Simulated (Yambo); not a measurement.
System: zincblende BAs, space group F-43m, 2 atoms in the primitive cell, volume scaled by a factor 0.96; cubic a = 4.712 Å. Starting point: PBE, unnamed-code NC SR PBE, no spin polarisation, no spin-orbit coupling, 6×6×6 k mesh, 1143 eV cutoff, fixed occupations (Yambo 5.3.0). Many-body step: HF with cutoff of exchange and Vxc 84 Ry.

In PBE the smallest gap over these k points is 1.26 eV, with direct gaps of 3.34 eV at Γ, 4.83 eV at L and 4.86 eV at (0.00, 0.33, 0.33).

What does HF give?

Answer. Over the k points that were corrected, the smallest gap goes from 1.26 eV in PBE (Γ to (0.00, 0.33, 0.33)) to 7.11 eV in HF (Γ to (0.00, 0.33, 0.33)), a change of +5.85 eV (+466 %). Counted from the valence top, the lowest empty level moves by +5.74 eV at Γ, +6.47 eV at L and +5.85 eV at (0.00, 0.33, 0.33); over the 16 points that were corrected the shifts run from +5.74 to +7.03 eV: a spread of 1.29 eV on a mean of 6.36 eV, so one scissor shift doesn't describe this level. The top filled level also moves against the valence top, by −2.09 eV at (0.17, −0.50, −0.33).

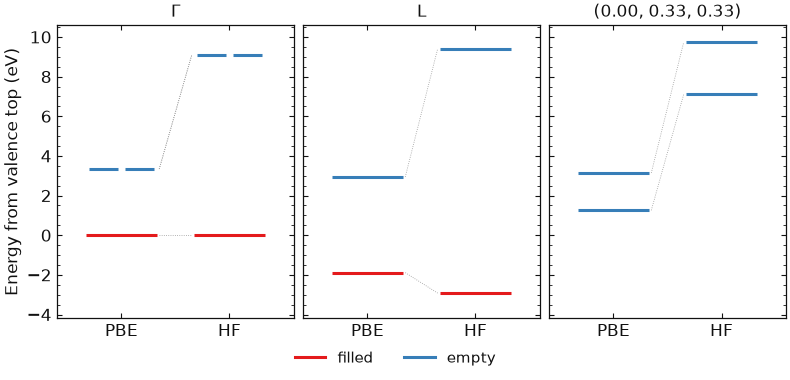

Levels at Γ, L and (0.00, 0.33, 0.33) in PBE and in HF, each set counted from its own valence top. Only the states that were corrected are drawn, so degenerate partners can be missing.

```csv
k point,PBE direct gap (eV),HF direct gap (eV)
Γ,3.34,9.08
L,4.83,12.33
"(0.00, 0.33, 0.33)",4.86,12.39
```

Hartree-Fock has no screening and overstates gaps by far. The potentials hold a filled d shell without the s and p states of that shell, which can shift GW and Hartree-Fock gaps by tenths of an eV. This k mesh misses the band edges, so its gaps are larger than the crystal's. Spin-orbit coupling is left out, which matters for As. The k mesh is thin for exact exchange.

Time and hardware: the Yambo run behind this (2 atoms in its input) took 21 s on one thread of Arm Neoverse V1. The host was shared with other jobs, which can slow a run. The ground-state run before it isn't counted.
